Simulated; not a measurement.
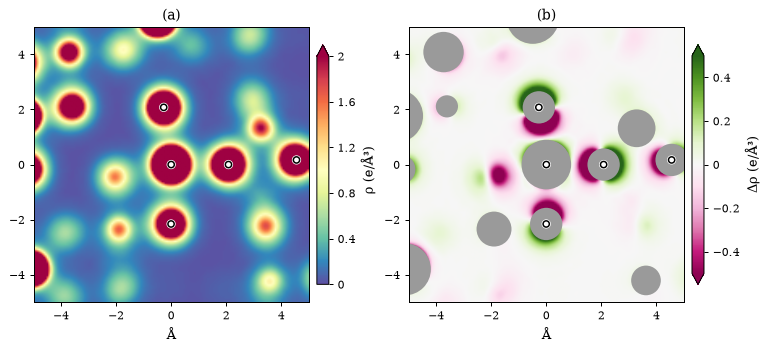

A point defect in TiO2, in a 54-site supercell (relaxed): (a) valence pseudo-density and (b) its difference from the perfect crystal, on a plane through the defect site (centre) and two of its neighbours; periodic copies of the defect may show near the edges. Circles mark nuclei; grey discs cover the cores in (b).

Host space group P1; k mesh 2×1×2, Gaussian smearing of 0.05 eV; spin-polarised. The host cell comes from a database of computed structures, not from a measurement. Periodic copies of the defect are only 7.2 Å apart, so its states may overlap. The defect started at one place with small seeded moments; other sites and spin states weren't tried.

All numbers below come from DFT PBE, scalar-relativistic, plane waves, PAW.

**Which defect is it: interstitial Li, an oxygen vacancy or In on a titanium site?**

In on a titanium site: the site holds an atom whose density differs from that of its host twins. Counted by group (filled d shells left out), the cell holds 1 valence electron fewer than the perfect one, and no moment. The electron count is odd, yet no moment remains: both spins share partly filled bands (by smearing, or filled at some k-points only), which isn't shown to be the ground state.

Cost: 3 timed runs behind this (inputs of 54 atoms) needed 3.8 s to 1.9 min of wall time each, on 8 threads of Intel Xeon Platinum 8488C (Sapphire Rapids). Launch command: `dft run input.yaml --threads 8 --pin off --max-ram 16384MiB --backend cpu --events-out ev --progress --plain --runs-dir out`. The machines were shared, so the times are rough. The program was a development build.
